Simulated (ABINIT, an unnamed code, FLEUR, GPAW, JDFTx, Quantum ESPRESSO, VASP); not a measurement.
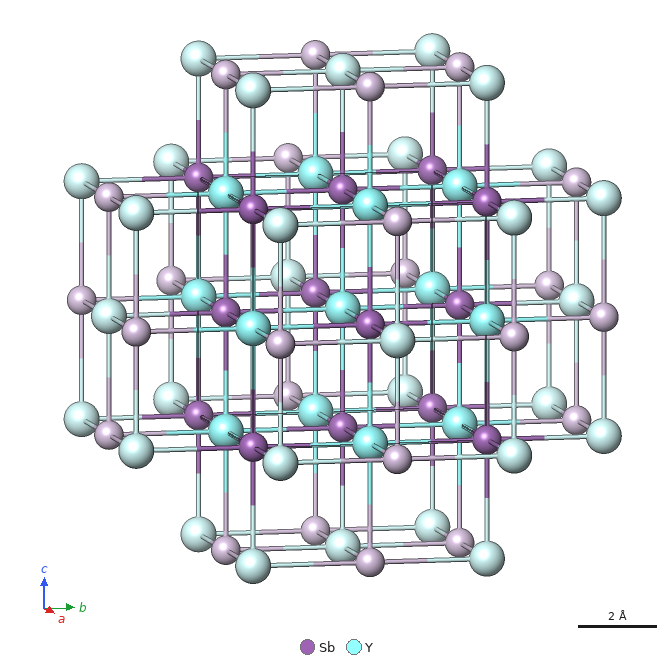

YSb, rock salt (NaCl type), space group Fm-3m (No. 225), a = 6.190 Å, b = 6.190 Å, c = 6.190 Å, α = 90.00°, β = 90.00°, γ = 90.00° (29.65 Å³/atom). The crystal in a ball-and-stick representation, seen slightly off an axis. The parallelepiped is the conventional unit cell. Bonded atoms from the next cells complete the picture, in fainter colours. The cell is a structure as deposited in the Crystallography Open Database.

The cell was scaled uniformly, at fixed shape and fractional positions, in eight programs or potential sets. Alike in all runs: functional PBE; k mesh 8 × 8 × 8 on the run's cell of 2 atoms; occupations fermi-dirac, width 0.05 eV; no spin polarisation; no spin-orbit coupling.

Energies from the unnamed code (unnamed-code PAW soft_1):

```tsv
volume (Å³/atom)	E − E(lowest point) (meV/atom)
27.868	27.97
28.461	13.20
29.054	4.06
29.647	0.00
30.240	0.55
30.833	5.28
31.426	13.78
```

> What equilibrium volume and bulk modulus do these points give?

V0 = 29.87 Å³/atom (a0 = 6.205 Å), B0 = 60.4 GPa and B0′ = 4.0. V0 lies 0.7 % above the volume of the cell as given.

The same fit in all programs:

| program | V0 (Å³/atom) | a0 (Å) | B0 (GPa) | B0′ |
| --- | --- | --- | --- | --- |
| unnamed code (unnamed-code PAW soft_1) | 29.87 | 6.205 | 60.4 | 4.0 |
| GPAW (PAW data 1.2.1) | 29.78 | 6.199 | 60.5 | 4.0 |
| FLEUR (all-electron) | ? | ? | ? | ? |
| unnamed-code LAPW (all-electron) | 29.87 | 6.205 | 60.4 | 4.0 |
| ABINIT (JTH PAW PBE v2.0) | 29.86 | 6.205 | 60.4 | 4.0 |
| Quantum ESPRESSO (SSSP 1.3 efficiency) | 29.86 | 6.205 | 60.5 | 4.0 |
| JDFTx (PseudoDojo 0.5 standard) | 29.87 | 6.206 | 60.3 | 4.1 |
| VASP (PBE potentials, release 64 Sb, Y_sv) | 29.88 | 6.206 | 60.0 | 4.0 |

> Estimate the row of FLEUR (all-electron).

V0 = 29.87 Å³/atom, a0 = 6.205 Å, B0 = 60.3 GPa and B0′ = 4.1. The other rows span 29.78 to 29.88 Å³/atom and 60.0 to 60.5 GPa.

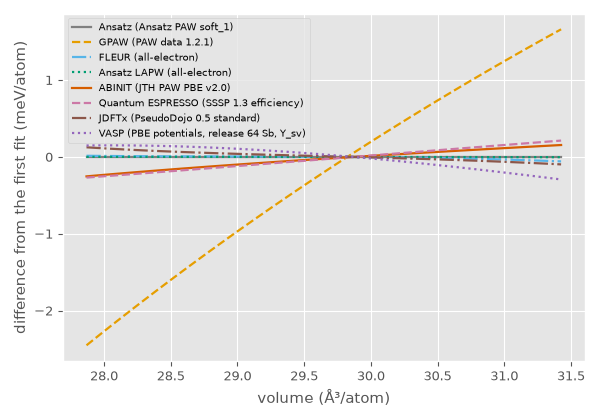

Each fitted curve, counted from its own minimum, less that of the unnamed code (unnamed-code PAW soft_1). With one functional throughout, the spread comes from potentials, basis sets and numerical settings; B0′ is uncertain by a few tenths over so narrow a range.

Wall time of the runs with 2 atoms in the input, where recorded: PBE equation of state in the unnamed code (2 runs), 8.9 to 61 s each on one thread. They ran on various Arm Neoverse and Intel Xeon processors. Each time covers all that its run computed. The hosts were shared with other jobs. The unnamed code was a development build.
